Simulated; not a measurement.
**Single-point calculation of BN**

The run: single-point calculation of BN (12 atoms in the cell). Method and program: DFT, LDA, plane waves, PAW, no spin polarisation.

The structure derives from a Materials Project entry. Some settings of this run were made unusual or wrong on purpose. Figures and captions count atoms from 1; the log counts them from 0 in places.

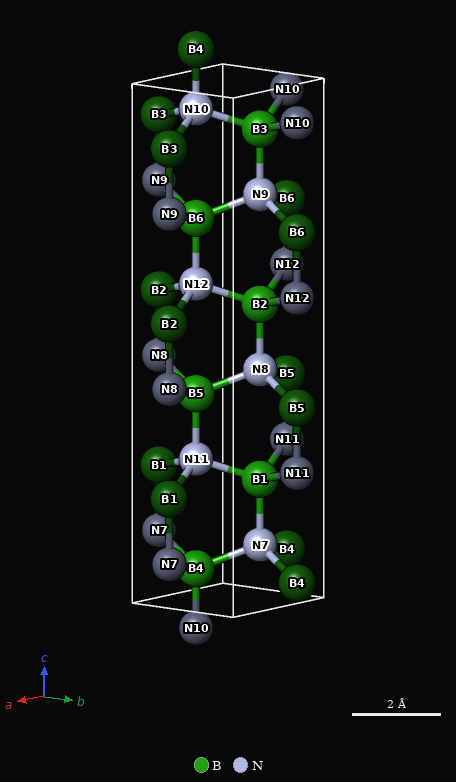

*The structure as given in the input (ball-and-stick view of the cell of the calculation, seen at an oblique angle; neighbours outside the cell are drawn fainter; atoms are numbered from 1 in the order of the input). An atom can appear more than once, as a periodic image.*

Near neighbours in the periodic cell (some may lie outside the picture): B has 4 N at 1.43 to 1.58 Å; N has 4 B at 1.43 to 1.58 Å.

Input file:
```yaml
crystal:
  lattice:
    - [-2.5539396017, 0.0, 0.0]
    - [1.2769698009, -2.2117765748, 0.0]
    - [0.0, 0.0, 12.530565]
  atoms:
    - { symbol: B, position: [0.3333333333, 0.6666666667, 0.2317831251] }
    - { symbol: B, position: [0.3333333333, 0.6666666667, 0.5691067015] }
    - { symbol: B, position: [0.3333333333, 0.6666666667, 0.9064302779] }
    - { symbol: B, position: [0.6666666667, 0.3333333333, 0.0631213369] }
    - { symbol: B, position: [0.6666666667, 0.3333333333, 0.4004449133] }
    - { symbol: B, position: [0.6666666667, 0.3333333333, 0.7377684897] }
    - { symbol: "N", position: [0.3333333333, 0.6666666667, 0.1054729866] }
    - { symbol: "N", position: [0.3333333333, 0.6666666667, 0.442796563] }
    - { symbol: "N", position: [0.3333333333, 0.6666666667, 0.7801201394] }
    - { symbol: "N", position: [0.6666666667, 0.3333333333, 0.9487819275] }
    - { symbol: "N", position: [0.6666666667, 0.3333333333, 0.2741347748] }
    - { symbol: "N", position: [0.6666666667, 0.3333333333, 0.6114583512] }
basis:
  ecutwfc: 420
kpoints:
  mp_grid: { grid: [10, 10, 2] }
hamiltonian:
  xc: lda
scf:
  occupations: { method: gaussian, width: 0.05 }
  convergence: { dr2_threshold: 1.0e-20 }
  max_iter: 50
output:
  forces: true
  eigenvalues: true
  stress: true
```

Machine: 2 threads of Arm Neoverse V1, 24 GiB of memory available, shared host.

Launched with:
```bash
dft run input.yaml --threads 2 --pin off --max-ram 5120MiB --backend cpu --events-out ev --progress --plain --runs-dir out
```

The program's output:
```
Engine: dft, aarch64-unknown-linux-gnu
Pseudopotentials: kind: paw
Pseudopotential: B, paw, valence charge 3, recommended cutoff 420 eV (normal), B.paw
Pseudopotential: N, paw, valence charge 5, recommended cutoff 420 eV (normal), N.paw
Functional definition: SPW92
  exchange = slater_x
  correlation = pw_c
Crystal: 12 atoms, lattice volume = 70.782 Å³
Basis set: ecut = 420 eV, 1415 PW (Γ)
Bands: 36, of which v1, the nominal top of the filled ones, is band 24 counted from 1 (23 counted from 0)
Symmetry: 6 space group operations
Space group: P3m1 (ITA 156), of the structure as read, at distance tolerance 4.1e-5 Å
k-points: 28 of 200 (time reversal used)
Non-local potential: B, projectors of the file, l = 0: 2, l = 1: 2, l = 2: 1
Non-local potential: N, projectors of the file, l = 0: 2, l = 1: 2, l = 2: 1
PAW form: soft (Blöchl's): semilocal exchange-correlation on the pseudo side does not see the compensation charge
PAW frozen core: B, regenerated for the run's functional, and the local potential with it (the file was generated under x = pbe(κ = 0.804, μ = 0.2195149727645171), c = pbe(β = 0.06672455060314922))
PAW frozen core: N, regenerated for the run's functional, and the local potential with it (the file was generated under x = pbe(κ = 0.804, μ = 0.2195149727645171), c = pbe(β = 0.06672455060314922))
PAW one-centre angular grid: B, 110 points (default); XC on 64 Gauss nodes
PAW one-centre angular grid: N, 110 points (default); XC on 64 Gauss nodes
Initial density: superposition of atomic densities (neutral atoms: chi_scale 0, normalization atom), corrected by the library's trained network
Initial wavefunctions: pseudopotential atomic-orbital guess
Functional: x = slater, c = lda
SCF iter   1: F=—  HF=-3158.286334 eV  |F-HF|=—  |Δ(HF+E_count)|=         —  Δρ=9.87e-3  dr2=6.93e-2  ethr=1.77e-3  ⟨swp⟩=6.1  Hψ=4638  notcnv=0  defer=26
preconditioner: auto → none  [insulator: Δε(μ)=4.973 eV  Ē_g=17.425 eV  σ=0.050 eV  W_gap=1.00  n_scr=10 (ndim 8)  ℏωp=30.6 eV  f_vac=0.000  D(μ)=0.00/eV (n_scr^D=0)  ε∞_Penn≈4.1]
SCF iter   2: F=—  HF=-3158.267884 eV  |F-HF|=—  |Δ(HF+E_count)|=   1.84e-2  Δρ=2.83e-3  dr2=5.31e-3  ethr=1.44e-4  ⟨swp⟩=2.7  Hψ=1924  notcnv=0  defer=172
SCF iter   3: F=—  HF=-3158.266599 eV  |F-HF|=—  |Δ(HF+E_count)|=   1.29e-3  Δρ=9.95e-4  dr2=7.30e-4  ethr=1.11e-5  ⟨swp⟩=2.2  Hψ=1129  notcnv=0  defer=88
automatic band count: iteration 3 solves 33 bands in place of 36: the levels show a gap, and the empty bands left out lie too high to hold charge; the band table lists the bands solved (type scf.n_extra_bands for more)
SCF iter   4: F=—  HF=-3158.266395 eV  |F-HF|=—  |Δ(HF+E_count)|=   2.03e-4  Δρ=1.45e-4  dr2=1.76e-5  ethr=1.52e-6  ⟨swp⟩=2.2  Hψ=1160  notcnv=0  defer=88
SCF iter   5: F=—  HF=-3158.266389 eV  |F-HF|=—  |Δ(HF+E_count)|=   6.23e-6  Δρ=5.42e-5  dr2=2.21e-6  ethr=3.66e-8  ⟨swp⟩=2.1  Hψ=1289  notcnv=0  defer=88
SCF iter   6: F=—  HF=-3158.266389 eV  |F-HF|=—  |Δ(HF+E_count)|=   5.66e-7  Δρ=6.92e-6  dr2=3.77e-8  ethr=4.60e-9  ⟨swp⟩=2.0  Hψ=1302  notcnv=0  defer=88
SCF iter   7: F=—  HF=-3158.266389 eV  |F-HF|=—  |Δ(HF+E_count)|=   9.61e-9  Δρ=1.77e-6  dr2=3.18e-9  ethr=7.86e-11  ⟨swp⟩=2.0  Hψ=1393  notcnv=0  defer=88
SCF iter   8: F=—  HF=-3158.266389 eV  |F-HF|=—  |Δ(HF+E_count)|=  8.33e-10  Δρ=4.71e-7  dr2=2.28e-10  ethr=6.63e-12  ⟨swp⟩=2.0  Hψ=1305  notcnv=0  defer=88
SCF iter   9: F=—  HF=-3158.266389 eV  |F-HF|=—  |Δ(HF+E_count)|=  5.28e-11  Δρ=1.23e-7  dr2=1.37e-11  ethr=4.76e-13 (applied; sched 1.00e-12)  ⟨swp⟩=2.0  Hψ=1232  notcnv=0  defer=88
SCF iter  10: F=—  HF=-3158.266389 eV  |F-HF|=—  |Δ(HF+E_count)|=  2.27e-12  Δρ=3.84e-8  dr2=9.95e-13  ethr=2.85e-14 (applied; sched 1.00e-12)  ⟨swp⟩=2.0  Hψ=1272  notcnv=0  defer=88
SCF iter  11: F=—  HF=-3158.266389 eV  |F-HF|=—  |Δ(HF+E_count)|=    0.00e0  Δρ=7.97e-9  dr2=3.39e-14  ethr=2.07e-15 (applied; sched 1.00e-12)  ⟨swp⟩=2.0  Hψ=1490  notcnv=0  defer=88
SCF iter  12: F=—  HF=-3158.266389 eV  |F-HF|=—  |Δ(HF+E_count)|=  1.36e-12  Δρ=1.77e-9  dr2=7.84e-16  ethr=7.06e-17 (applied; sched 1.00e-12)  ⟨swp⟩=2.0  Hψ=1388  notcnv=0  defer=88
SCF iter  13: F=—  HF=-3158.266389 eV  |F-HF|=—  |Δ(HF+E_count)|=  1.36e-12  Δρ=3.54e-10  dr2=5.95e-17  ethr=1.63e-18 (applied; sched 1.00e-12)  ⟨swp⟩=2.0  Hψ=1523  notcnv=0  defer=88
SCF iter  14: F=—  HF=-3158.266389 eV  |F-HF|=—  |Δ(HF+E_count)|=  1.36e-12  Δρ=6.15e-11  dr2=2.05e-18  ethr=9.19e-19 (applied; sched 1.00e-12)  ⟨swp⟩=1.0  Hψ=836  notcnv=0  defer=88
SCF iter  15: F=—  HF=-3158.266389 eV  |F-HF|=—  |Δ(HF+E_count)|=  4.55e-13  Δρ=1.47e-11  dr2=1.16e-19  ethr=9.19e-19 (applied; sched 1.00e-12)  ⟨swp⟩=1.0  Hψ=836  notcnv=0  defer=88
SCF iter  16: F=—  HF=-3158.266389 eV  |F-HF|=—  |Δ(HF+E_count)|=  9.09e-13  Δρ=3.81e-12  dr2=1.32e-20  ethr=1.00e-12  ⟨swp⟩=7.9  Hψ=1916  notcnv=0
SCF iter  17: F=-3158.266389 eV  HF=-3158.266389 eV  |F-HF|=0.00e0  |Δ(HF+E_count)|=  9.09e-13  Δρ=9.14e-13  dr2=1.29e-21  ethr=1.00e-12  ⟨swp⟩=1.0  Hψ=1036  notcnv=0
SCF 1 converged in 17 iterations: F = -3158.266389 eV  dr2 = 1.29e-21
  greatest PAW one-centre occupation: 0.788 electrons in one spin orbital (limit 2), on the N atom at site 9 (counted from 0), in its partial waves of l = 0
```

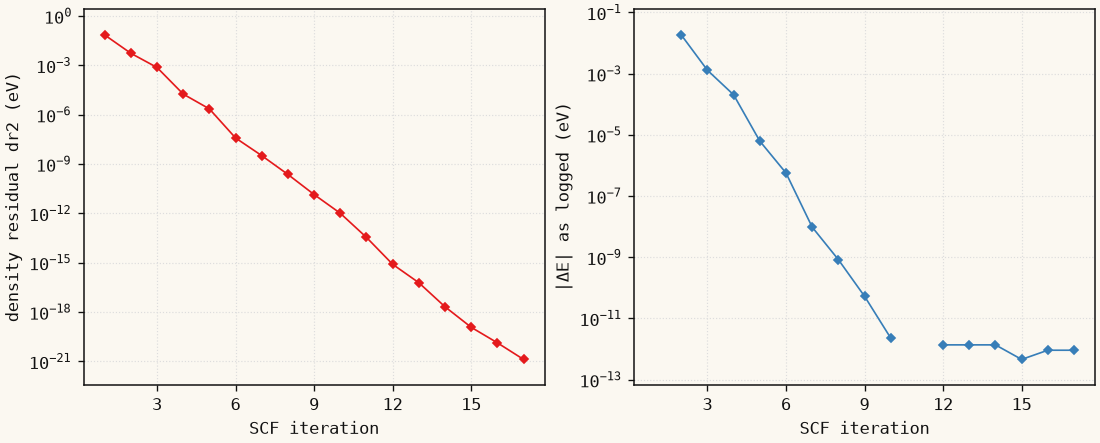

*Convergence of the self-consistent field: density residual dr2 and size of the energy change against the SCF iteration.*

The residual falls at every step.

```
SCF converged after 17 iterations
Free energy (F): -3158.266389 eV
Harris-Foulkes:  -3158.266389 eV  (|F-HF|=0.00e0)
Internal energy: -3158.266389 eV  (E = F + TS)
E sigma→0 (E₀):  -3158.266389 eV
Fermi energy:    13.710352 eV
--- Per-component energies (eV) ---
  E_band       = 149.169591
  E_kinetic    = 1112.525886
  E_local      = -1075.981624  (includes V_loc(G=0)·N_el)
  E_nonlocal   = 351.552611
  E_hartree    = 299.392531
  E_xc         = -555.757853
  E_vxc        = -693.796156  (∫ρ·V_xc dr)
  E_paw        = -1148.214817  (= ΣΔE_a)
  E_vpaw       = -143.916767  (= ΣTr[D̂ρ^β])
  E_aug_tail   = 0.000578  (compensation charges beyond the density's cutoff)
  E_ewald      = -2142.538972
  E_core_change = 0.755270  (= ΣΔE_core)
  E_smearing   = -0.000000  (= −TS)
  E_closure    = -0.000000  (closes the sum)
  Σ components = -3158.266389   (vs F -3158.266389, Δ=0.00e0)
--- Forces (eV/Å), atoms counted from 1 ---
  atom   1  B     -0.00000000     0.00000000    -0.11511711
  atom   2  B     -0.00000000     0.00000000    -0.10762012
  atom   3  B     -0.00000000     0.00000000    -0.80048092
  atom   4  B      0.00000000    -0.00000000     3.43699549
  atom   5  B      0.00000000    -0.00000000    -0.10707655
  atom   6  B      0.00000000    -0.00000000    -0.12168705
  atom   7  N      0.00000000     0.00000000     1.03509265
  atom   8  N      0.00000000    -0.00000000     0.10702846
  atom   9  N      0.00000000    -0.00000000     0.12893659
  atom  10  N     -0.00000000     0.00000000    -3.67543585
  atom  11  N     -0.00000000     0.00000000     0.11148451
  atom  12  N     -0.00000000     0.00000000     0.10788192
  max |Σ_I F_I| component: 2.02e-6 eV/Å
--- Stress (GPa, compression-positive) ---
      -13.056291      -0.000000      -0.000000
       -0.000000     -13.056291       0.000000
       -0.000000       0.000000       1.708997
  P = ⅓ Tr σ = -8.1345 GPa (-81.345 kbar)
--- Band table (eV; the first three rows and the last of 28) ---
  k-point 0: bands = ["-9.3631", "-8.6116", "-8.3158", "-6.7226", "-6.4516", "-4.7998", "0.1296", "2.9079", "3.2266", "7.7482", "8.0647", "8.6636", "8.6636", "9.2603", "9.2603", "9.5151", "9.5151", "10.3621", "10.3621", "10.5804", "10.5804", "10.7807", "11.2084", "11.2084", "19.1128", "19.1128", "19.6929", "19.8621", "19.8928", "19.8928", "20.1577", "20.1577", "20.3300"]
  k-point 1: bands = ["-9.3323", "-8.8254", "-7.7891", "-7.5186", "-5.5977", "-5.2562", "0.8420", "1.2585", "5.3177", "5.6232", "8.6773", "8.6773", "9.1474", "9.1474", "9.7363", "9.7900", "9.7900", "10.0095", "10.0095", "10.1237", "10.8344", "10.8344", "11.1315", "11.1315", "19.1817", "19.1817", "19.5917", "19.5917", "19.6018", "20.0801", "20.2683", "20.4917", "20.6881"]
  k-point 2: bands = ["-9.1476", "-8.3988", "-8.1034", "-6.5267", "-6.2566", "-4.6350", "0.3405", "3.0478", "3.3642", "7.5877", "7.7627", "7.9959", "8.2782", "8.3802", "8.6099", "8.8902", "9.1482", "9.6224", "9.8133", "10.0762", "10.2977", "10.4062", "10.5857", "10.9874", "18.8512", "19.3744", "19.5320", "19.6229", "20.0763", "20.3118", "20.3957", "20.6703", "20.8220"]
  k-point 27: bands = ["-4.7453", "-4.1568", "-3.8525", "-3.6596", "-3.4725", "-3.2516", "1.7454", "2.0665", "2.1691", "2.2666", "2.8105", "3.0175", "3.5654", "3.7040", "3.8616", "4.0151", "5.3396", "5.6622", "5.8372", "6.1579", "6.7695", "7.1179", "7.9779", "8.2229", "16.8047", "17.1303", "20.0641", "20.3477", "21.4181", "21.6245", "22.2939", "22.6883", "23.3393"]
```

Outcome:

```tsv
quantity	value
outcome	converged
space group (tolerance 0.01 Å)	P3m1 (156)
electrons treated	48
free energy	−3158.2664 eV
Fermi energy	13.710 eV
gap on the k-point mesh	5.00 eV
pressure	−8.13 GPa
largest force (length of the vector)	3.675 eV/Å
wall time	6.5 s (CPU time 12 s)
peak memory	0.3 GiB
```

Remarks:

This input holds a deliberate fault: an extremely tight threshold (`scf.convergence.dr2_threshold`). The threshold was met all the same, at the cost of more iterations.
